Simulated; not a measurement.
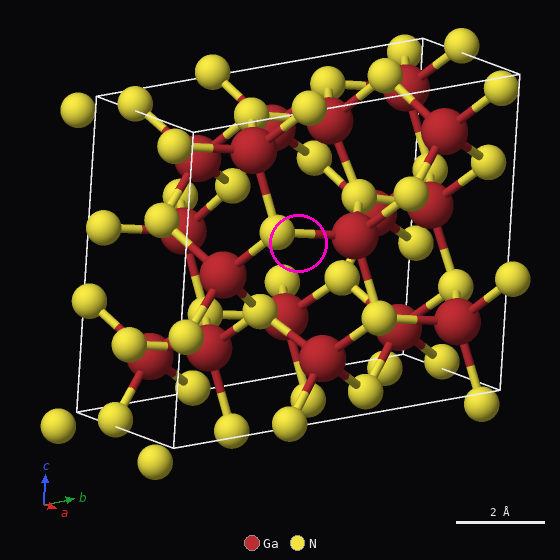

Ball-and-stick representation of a periodic structure, projected slightly off an axis. The supercell is drawn as a box. The host is GaN, in a cell of 36 sites, and the cell carries a charge of -3. A ring marks the defect's site.

### Where does the cell differ from the host, and how?

A gallium vacancy. Around the empty site lie four N at about 2.1 Å.

Run with an electronic-structure code, DFT PBEsol, scalar-relativistic, plane waves, PAW and these settings: a cutoff energy of 420 eV, Brillouin-zone sampling on a 2×2×2 mesh, Gaussian smearing of 0.02 eV, collinear spins.

### Is a magnetic moment found?

No net moment in this solution.

The atoms were relaxed in the host's cell with the program, DFT PBEsol, scalar-relativistic, plane waves, PAW.

The PBEsol relaxation behind this (35 atoms in its input) took 1.9 min of wall time on 8 threads of Arm Neoverse V1, with a peak memory of 2.9 GiB. The machine was shared, so the time is rough. The program was a development build.
